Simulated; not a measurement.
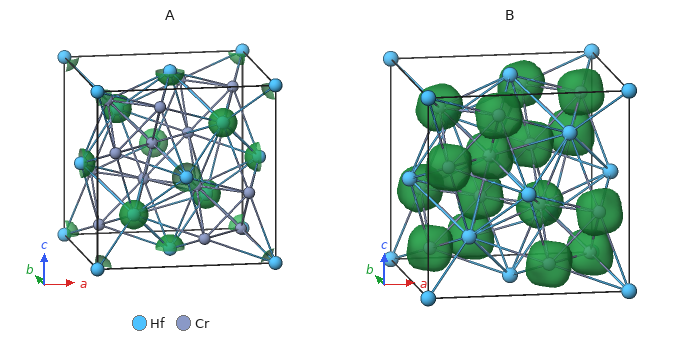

HfCr$_{2}$: densities of the states in two energy windows, as isosurfaces (each at a level of its own) in the conventional cell.

Space group Fd-3m; the calculation finds a residual pressure of about −4 GPa at this fixed cell; computed without spin polarisation. The cell comes from a database of computed structures, not from a measurement.

The calculation used DFT PBEsol, scalar-relativistic, plane waves, PAW.

In a PAW calculation such maps are meaningful between the atoms, not at the nuclei.

**The windows, about the Fermi level, are −10.92 to −10.80 eV and −1.2 to 0.0 eV. Which panel shows which?**

Panel A: −10.92 to −10.80 eV, a separate group of bands, mainly Hf 4f (over 95 %).
Panel B: −1.2 to 0.0 eV, the filled states just under the Fermi level, mainly Cr 3d (70 %) and Hf 5d (25 %).
The characters are Löwdin shares on a minimal set of atomic orbitals.

Cost of the run: 15 s on 2 threads of Arm Neoverse N1, on a shared host, peak memory 0.46 GiB.
